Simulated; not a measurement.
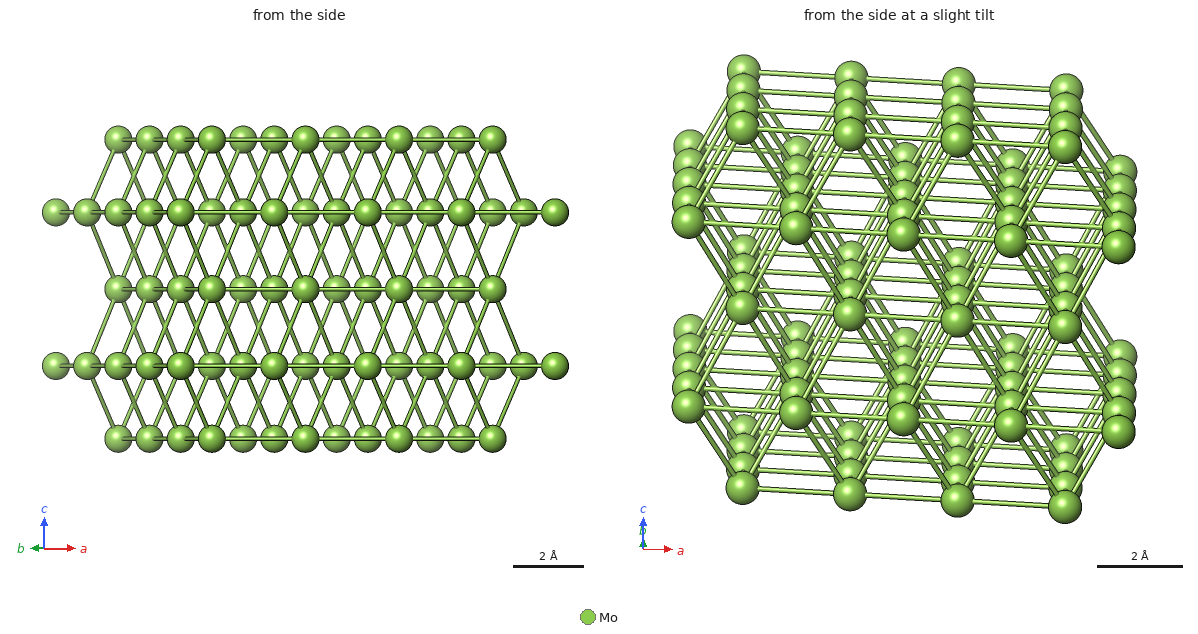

A ball-and-stick picture of a periodic slab, seen from the side and from the side at a slight tilt. The surface normal points up in side views; the vacuum is left out. 4×4 cells are drawn in the plane, with atoms at the edges repeated.

The cell holds 5 Mo. The slab was cut from bulk Mo (Im-3m).

Question: Estimate the thickness.

Answer: About 9 Å from the lowest to the highest atom.

Question: What is the order of the atomic planes, starting from the top?

Answer: Five planes: Mo / Mo / Mo / Mo / Mo.

Question: Name the surface by its Miller indices.

Answer: (1 1 0).

Run with DFT PBEsol, scalar-relativistic, plane waves, PAW and these settings: wavefunction cutoff 420 eV, 13×13×1 k-mesh, Gaussian smearing of 0.1 eV, no spin polarisation.

Question: Predict the work functions of both surfaces.

Answer: 4.61 eV on both faces.

The model was built from a structure based on an entry of the Crystallography Open Database, from which, or from its relaxed cell, a slab was cut. The atoms were relaxed in a fixed cell with the program, DFT PBEsol, scalar-relativistic, plane waves, PAW.

Time and hardware: the PBEsol relaxation behind this (5 atoms in its input) took 5.5 min of wall time on one thread of AMD EPYC 7R43 (Zen 3), with a peak memory of 0.54 GiB. The command was `dft run input.yaml --threads 1 --pin off --max-ram 2560MiB --backend cpu --events-out ev --progress --plain --runs-dir out`. The host was shared, so the time is rough. The program was a development build.
